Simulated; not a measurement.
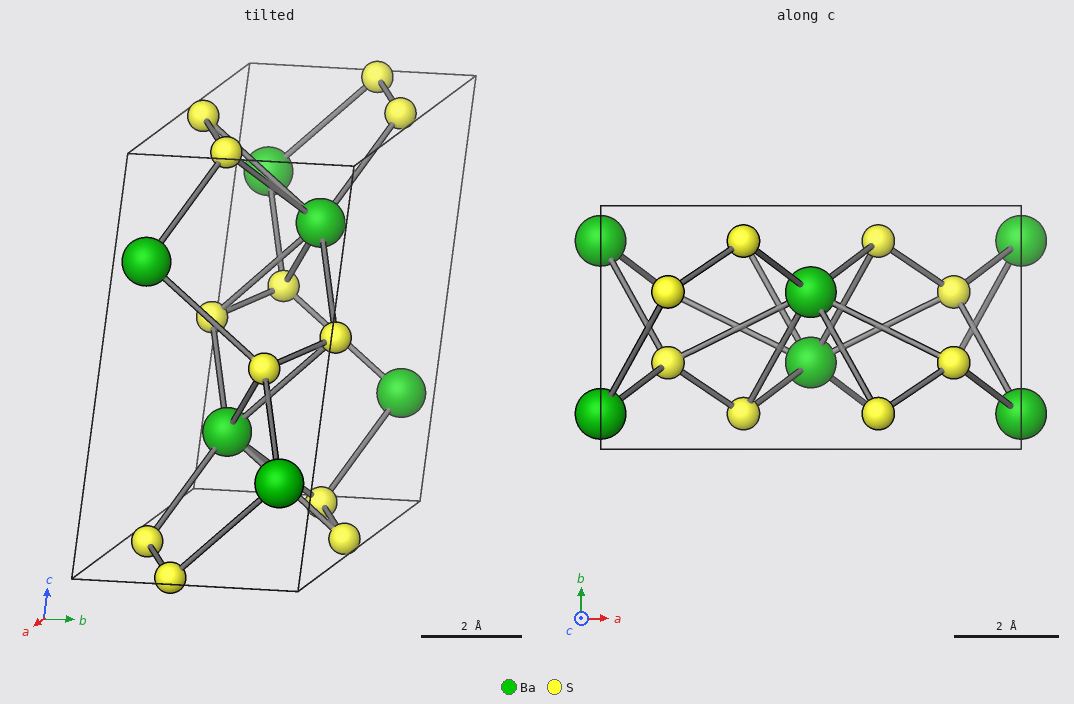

Shown here is a ball-and-stick view of the crystal, taken slightly off an axis and along the c axis. One conventional unit cell is framed, with atoms on its boundary repeated. Cell: a = 9.27 Å, b = 4.72 Å, c = 8.97 Å, α = 90.00°, β = 118.37°, γ = 90.00°.

Note that this is a structure as deposited in the Crystallography Open Database, scaled to 99.1 % of the listed volume, and that it hasn't been relaxed. A calculation with the program used it as input.

Give a description of the structure.

Its composition is BaS2. The structure has C2/c (No. 15) symmetry and a base-centred monoclinic lattice. Atoms per cell: 12 (4 Ba, 8 S). Each Ba is bonded to eight S at about 3.1 to 3.2 Å. The S atoms are each bonded to four Ba and one S (about 3.1 to 3.2 Å to Ba, 2.1 Å to S). With all bonds counted the structure is a three-dimensional framework. Leaving out the bonds to Ba, what remains is separate S2 groups.

Theory: DFT, PAW plane waves, PBE. Numerical settings: plane waves up to 420 eV, k-points about 0.26 Å⁻¹ apart, Fermi-Dirac smearing of 0.033 eV, no spin polarisation.

Metal or not?

A semiconductor at this level, with a gap of 1.59 eV on the k-mesh.

List the Bader charges.

Ba +1.44 e; S -0.72 e.

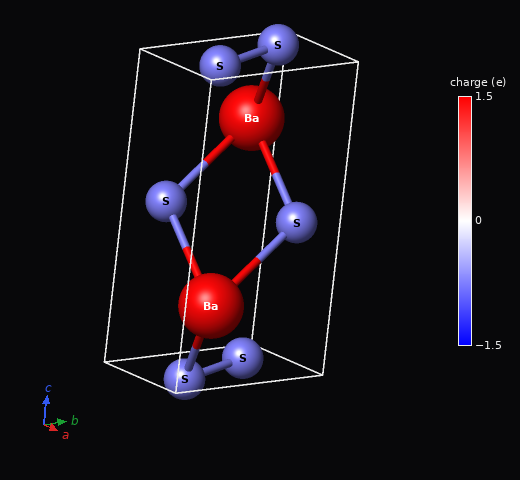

The atoms coloured by those charges. The run's cell of 6 atoms is drawn, so axes and origin can differ from the first picture.

Is this the optimised geometry for these settings?

No. The largest force is 0.16 eV/Å, on S. The pressure is 1.7 GPa, so the cell would expand.

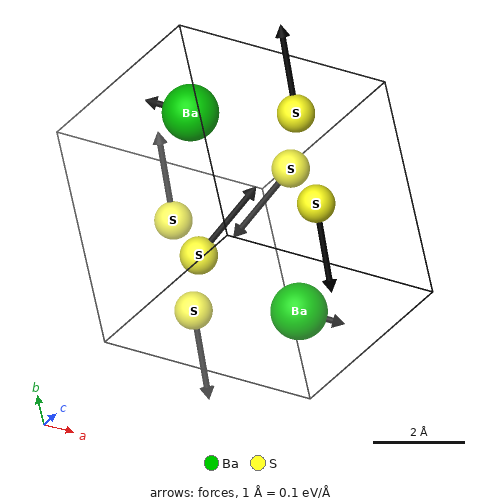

The forces as arrows. The run's cell of 6 atoms is drawn, so axes and origin can differ from the first picture.

The run behind this (6 atoms in its input) took 80 s of wall time on one thread (processor not recorded). The program was a development build.
